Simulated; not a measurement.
Here is a crystal structure:

```yaml
crystal:
  lattice:
    - [2.46653, 0.00000, 0.00000]
    - [-1.23327, 2.13608, 0.00000]
    - [0.00000, 0.00000, 8.46545]
  atoms:
    - { symbol: C, position: [0.00000, 0.00000, 0.25000] }
    - { symbol: C, position: [0.00000, 0.00000, 0.75000] }
    - { symbol: C, position: [0.33333, 0.66667, 0.25000] }
    - { symbol: C, position: [0.66667, 0.33333, 0.75000] }
```

Question: Work out the structure from the coordinates.

Answer: The element is carbon. The symmetry is that of P6_3/mmc (No. 194), on a primitive hexagonal lattice. Type of structure: graphite type. The cell holds four atoms. The coordination shell of C holds three C in a trigonal planar arrangement at 1.42 Å. The contacts within bonding distance build C layers parallel to (001).

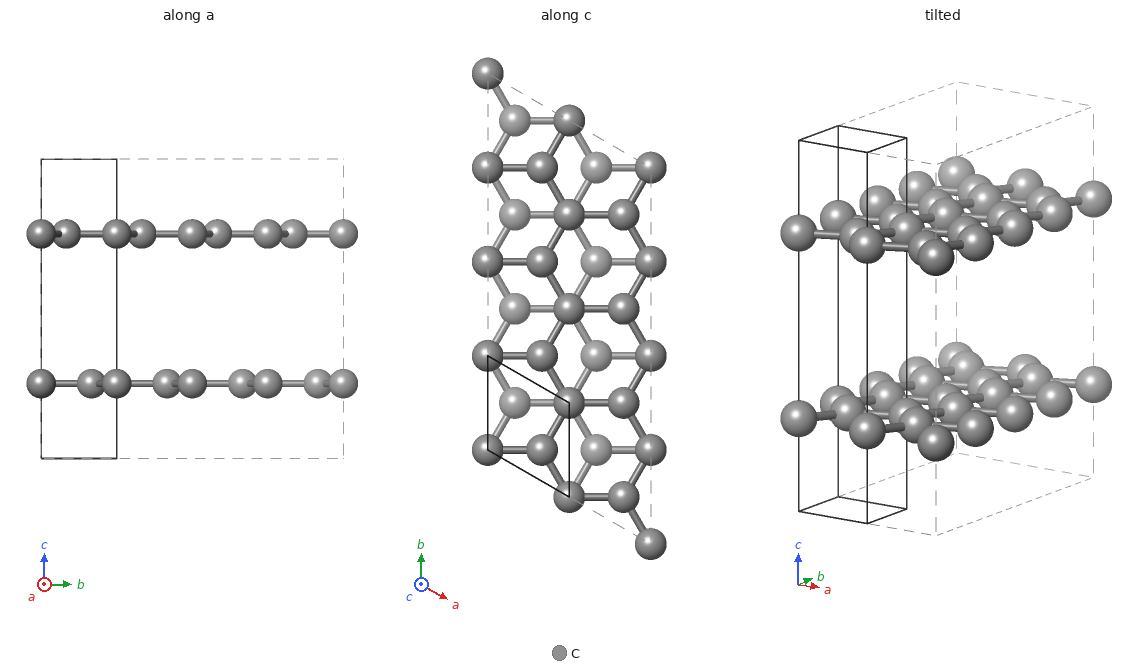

A ball-and-stick rendering, viewed along the a axis, along the c axis and slightly off an axis. A 2×4×1 array of cells is drawn; the conventional unit cell has the solid edges. Colours: carbon grey.

The structure was taken from a structure listed in the Materials Project. It was relaxed with the program, DFT PBE, scalar-relativistic, plane waves, PAW.

A run of the PBE cell relaxation behind this (4 atoms in its input) took 2.6 s of wall time on 4 threads of Arm Neoverse V1, with a peak memory of 0.38 GiB. Launch command: `dft run input.yaml --threads 4 --pin off --max-ram 8192MiB --backend cpu --events-out ev --progress --plain --runs-dir out`. The host was shared with other jobs. The program was a development build.
